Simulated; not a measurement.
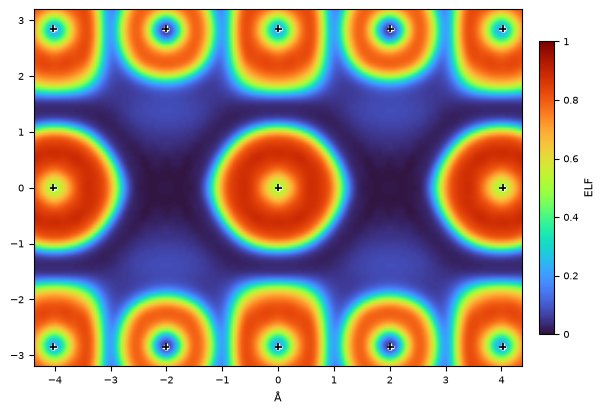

The ELF on a plane through atoms (crosses mark nuclei in the plane).

Computed with an electronic-structure code, DFT PBE, scalar-relativistic, plane waves, PAW.

Candidates:
A. ZrN, a = 4.40 Å, b = 4.40 Å, c = 4.40 Å, α = 90.00°, β = 90.00°, γ = 90.00°. Space group Fm-3m; changed on purpose from its base cell (volume × 0.88); computed pressure about 42 GPa in this cell; computed without spin polarisation.
B. KNbO3, a = 4.03 Å, b = 4.03 Å, c = 4.03 Å, α = 90.00°, β = 90.00°, γ = 90.00°. Space group Pm-3m; a cell that goes back to a database of computed crystals (as listed there, or changed since), not necessarily the ambient phase.
C. TiPt3, a = 4.08 Å, b = 4.08 Å, c = 4.08 Å, α = 90.00°, β = 90.00°, γ = 90.00°. Space group Pm-3m; changed on purpose from its base cell (volume × 1.10); computed pressure about −18 GPa in this cell; computed without spin polarisation.

**Which candidate gave the map?**

Candidate B: KNbO3 on the (101̄) plane of the conventional cell, which holds K, Nb and O. Nb–O (2.01 Å): the ELF peaks at about 0.80 in the valence shell of O, 0.6 Å from its nucleus, and drops to about 0.20 between the two atoms; no shared electron pair shows on this line. K–O (2.85 Å): the ELF is about 0.05 at the midpoint: a largely ionic contact.

Wall-clock times: PBE single point (2 runs, 2 to 4 atoms), 3.6 to 9.4 s each; PBE cell relaxation (5 atoms), 16 s. They ran on one thread of Arm Neoverse V1. The times give a sense of scale, and aren't a controlled comparison. The hosts were shared, so the times are rough. The program was a development build.
